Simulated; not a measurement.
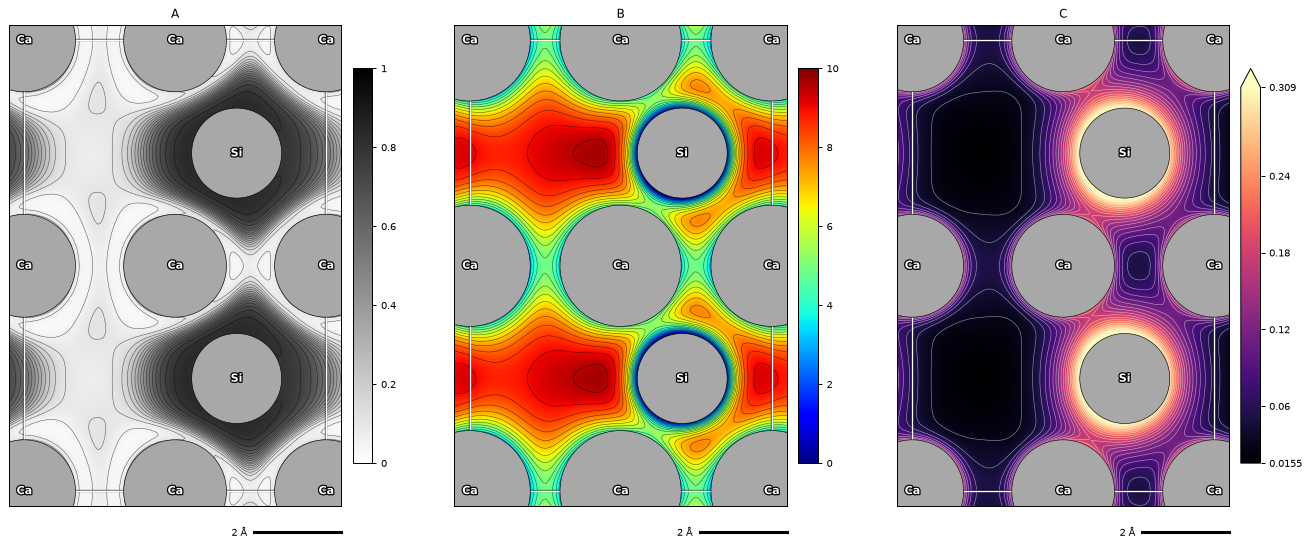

Ca$_{2}$Si: 3 fields on the (110) plane of the conventional cell, with unlabelled colour scales. Grey discs cover the atomic cores.

Space group Fmm2; a structure from a database of computed crystals, not necessarily the ambient phase; changed on purpose from its base cell (mode 7 frozen in at -0.244 Å, strain +e along z and -e/2 along x and y +0.0700); not relaxed (largest force 1.0 eV/Å).

Computed with an electronic-structure code, DFT PBE, scalar-relativistic, plane waves, PAW.

### Which field does each panel show? The fields are: electron localisation function, electrostatic potential energy of an electron and valence pseudo-density.

Panel A: electron localisation function. Panel B: electrostatic potential energy of an electron (low next to the atoms, rising into the space between them). Panel C: valence pseudo-density. From the grid: Ca–Si (2.94 Å): ρ at the midpoint is about 0.19 e/Å³; the ELF peaks at about 0.85 in the valence shell of Si, 1.0 Å from its nucleus, and is about 0.45 at the midpoint. Ca–Si (3.29 Å): ρ at the midpoint is about 0.13 e/Å³, with its minimum of 0.11 e/Å³ about 1.4 Å from Ca; the ELF peaks at about 0.80 in the valence shell of Si, 1.1 Å from its nucleus, and is about 0.55 at the midpoint.

Run time: the PBE single point behind this (3 atoms in its input) took 14 s of wall time on one thread of Intel Xeon Platinum 8488C (Sapphire Rapids). The command was `dft run input.yaml --threads 1 --pin off --max-ram 2048MiB --backend cpu --events-out ev --progress --plain --runs-dir out`. The host was shared, and the program was a development build.
